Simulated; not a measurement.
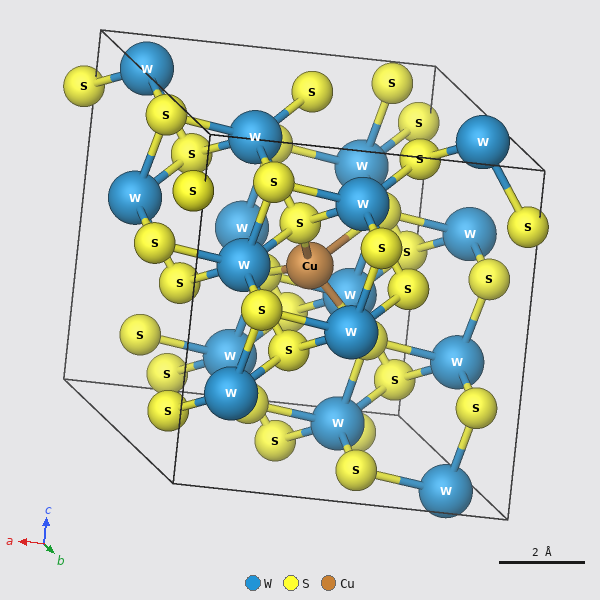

An orthographic ball-and-stick view of the structure, from a general direction. The lines enclose the supercell; boundary atoms appear with their images. The host is WS2, in a cell of 39 sites, and the cell is neutral.

**Which defect is modelled here, and what are its neighbours?**

An interstitial copper atom. It is bonded to four S at about 2.3 to 3.0 Å. Some metal-metal contacts may not be counted.

All computed values are from the program, DFT PBE, scalar-relativistic, plane waves, PAW. Settings: plane-wave cutoff 420 eV, 2×2×2 k-mesh, Gaussian smearing of 0.01 eV, collinear spins.

**Is a magnetic moment found?**

Yes, a net moment of 1.0 μB per cell in this solution.

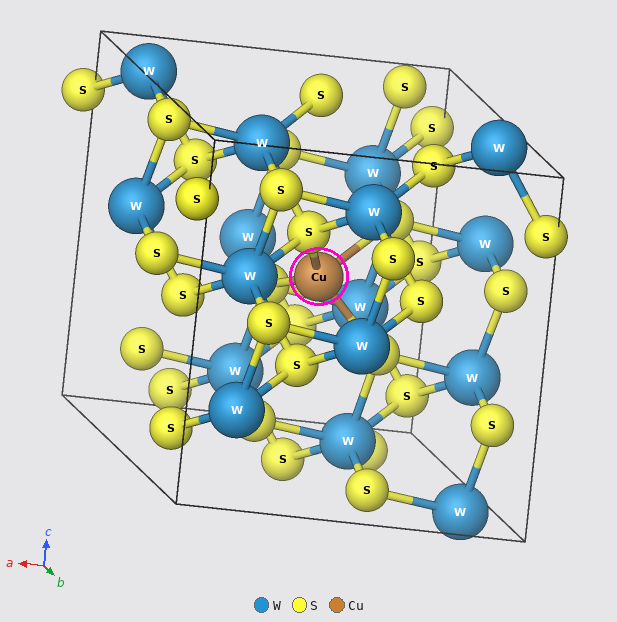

The same cell with a ring at the defect's site.

The atoms were relaxed in the host's cell with DFT PBE, scalar-relativistic, plane waves, PAW.

Time and hardware: the PBE relaxation behind this (40 atoms in its input) took 7.4 min of wall time on 4 threads of virtual AMD Turin (Zen 5), with a peak memory of 4 GiB. The machine was shared, so the time is rough. The program was a development build.
